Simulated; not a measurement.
**Ti₆CO (slab): density, localisation and related maps**

Input file:

```
crystal:
  lattice:
    - [4.518955723, 0.0, 0.0]
    - [-2.2594778615, 3.9135304547, 0.0]
    - [0.0, 0.0, 23.2376940509]
  atoms:
    - { symbol: Ti, position: [0.6666666667, 0.3333333333, 0.1721341193] }
    - { symbol: Ti, position: [0.3333333333, 0.6666666667, 0.211829451] }
    - { symbol: Ti, position: [0.0, 0.0, 0.2515247828] }
    - { symbol: Ti, position: [0.6666666667, 0.3333333333, 0.2890012071] }
    - { symbol: Ti, position: [0.3333333333, 0.6666666667, 0.3194298608] }
    - { symbol: Ti, position: [0.0, 0.0, 0.3652554351] }
    - { symbol: O, position: [0.3333333333, 0.1666666667, 0.5072660835] }
    - { symbol: C, position: [0.3333333333, 0.1666666667, 0.5567546428] }
basis:
  ecutwfc: 420
kpoints:
  mp_grid: { grid: [6, 6, 1] }
hamiltonian:
  xc: pbe
  pseudopotentials: { kind: paw, paw: { folder: soft_1 } }
  dispersion: d3bj
scf:
  occupations: { method: gaussian, width: 0.1 }
output:
  forces: true
  eigenvalues: true
  write_density: true
  write_potential: true
  elf: true
  volumetric_format: npy
efield:
  axis: 3
  dipole_correction: true
  ramp_width: 0.04
```

Launched as:

```sh
dft run input.yaml --threads 1 --pin off --max-ram 3072MiB --backend cpu --events-out ev --progress --plain --runs-dir out
```

A point of a scan over the structure, not its minimum; not relaxed (largest force 1.4 eV/Å); computed without spin polarisation; PAW files of the earlier set (soft_1).

The calculation used an electronic-structure code, DFT PBE+D3(BJ), scalar-relativistic, plane waves, PAW.

The density is the valence pseudo-density of a PAW calculation; it isn't the true density close to the nuclei.

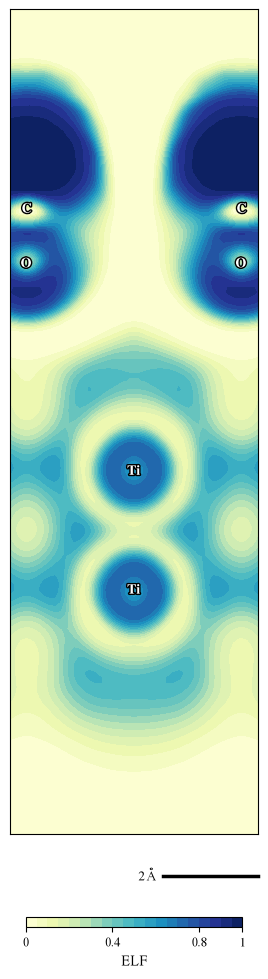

Figure 1. ELF on the (100) plane of the calculation cell, a cut from vacuum to vacuum.

### Read the bonding off the picture.

- The plane passes through Ti, O and C nuclei.
- C–O (1.15 Å): the ELF peaks at about 0.85 between the atoms.
- Ti–Ti (2.50 Å): the ELF is about 0.15 at the midpoint (no shared electron pair shows on this line).
- The features right at Ti lie inside the PAW spheres, where the map follows smoothed inner orbitals and isn't to be read closely.

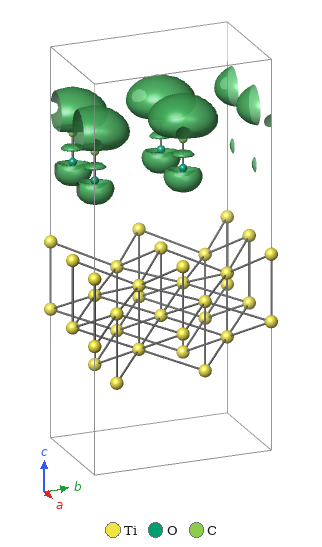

Figure 2. Isosurface of the electron localisation function at 0.8 (green), seen slightly off an axis. Only the valence region is drawn (cores and ρ < 0.01 e/Å³ removed). Sticks mark near contacts.

### Where are the electrons localised?

The ELF exceeds this value in one region between bonded C–O atoms, one lobe on C, pointing away from the bonds (lone pairs) and one lobe on O, pointing away from the bonds (lone pairs, which may merge into one lobe), counted in one cell of 8 atoms. Counts are for one cell; the picture repeats the cell along the surface.

### Does the calculation make it a metal, or give it a gap?

It has no gap at the Fermi level in this calculation.

Cost: the PBE+D3(BJ) single point behind this (8 atoms in its input) took 78 s on one thread of AMD EPYC 7R43 (Zen 3), with a peak memory of 0.64 GiB. The host was shared, so the time is rough. The program was a development build.
